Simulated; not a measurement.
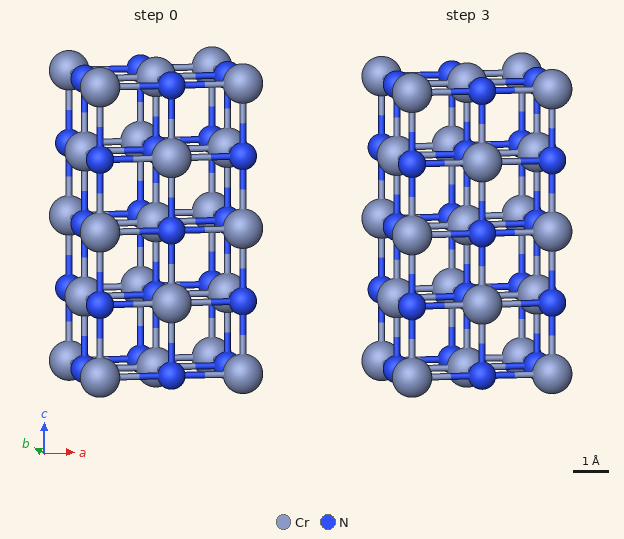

The structure of solid CrN (set up in Fm-3m) (coarse preliminary run) before (left) and after (right) a relaxation, at one scale.

Style: ball-and-stick. Shown: the conventional cell (4 times the calculation's cell), repeated 1 × 1 × 2 with one cell outlined, slightly off an axis. Lengths and directions refer to the drawn axes.

Computed with DFT PBE+D3(BJ), scalar-relativistic, plane waves, PAW.

Input file:
```yaml
crystal:
  lattice:
    - [0.0, 2.09542751, 2.09542751]
    - [2.09542751, 0.0, 2.09542751]
    - [2.09542751, 2.09542751, 0.0]
  atoms:
    - { symbol: Cr, position: [0.0, 0.0, 0.0], spin: 3.0 }
    - { symbol: "N", position: [0.5, 0.5, 0.5] }
basis:
  ecutwfc: 420
kpoints:
  mp_grid: { grid: [8, 8, 8] }
hamiltonian:
  xc: pbe
  dispersion: d3bj
scf:
  occupations: { method: gaussian, width: 0.1 }
  lower_state_search: "off"
output:
  forces: true
  stress: true
  eigenvalues: true
  populations: true
magnetization:
  spin_polarized: true
relax:
  adjacent_minimum: "off"
  f_tol: 0.04
  max_steps: 70
  cell: { stress_tol: 0.4 }
```

Command:
```bash
dft run input.yaml --threads 1 --pin off --max-ram 2048MiB --backend cpu --events-out ev --progress --plain --runs-dir out
```

### Describe what moved and what it gained.

No atom moves by more than 0.005 Å relative to the cell. Cell: a = b = c 4.191 → 4.110 Å (−1.9 %). Volume −5.7 %. Among the contacts that change: Cr1–N2 2.095 → 2.055 Å. The space group stays Fm-3m (No. 225). Over 2 accepted moves (3 points after the start) the energy falls by 40.2 meV per cell of the calculation. All forces vanish by symmetry, so only the cell relaxes. Pressure: −11.87 GPa at the start and −0.38 GPa at the end. The SCF was repeated once at an unchanged geometry on a basis and grid sized afresh for the cell, which shifted the energy by 3.2 meV per cell of the calculation at most. The run took 5 s on 1 thread of Arm Neoverse V2, on a shared host, peak memory 0.27 GiB.
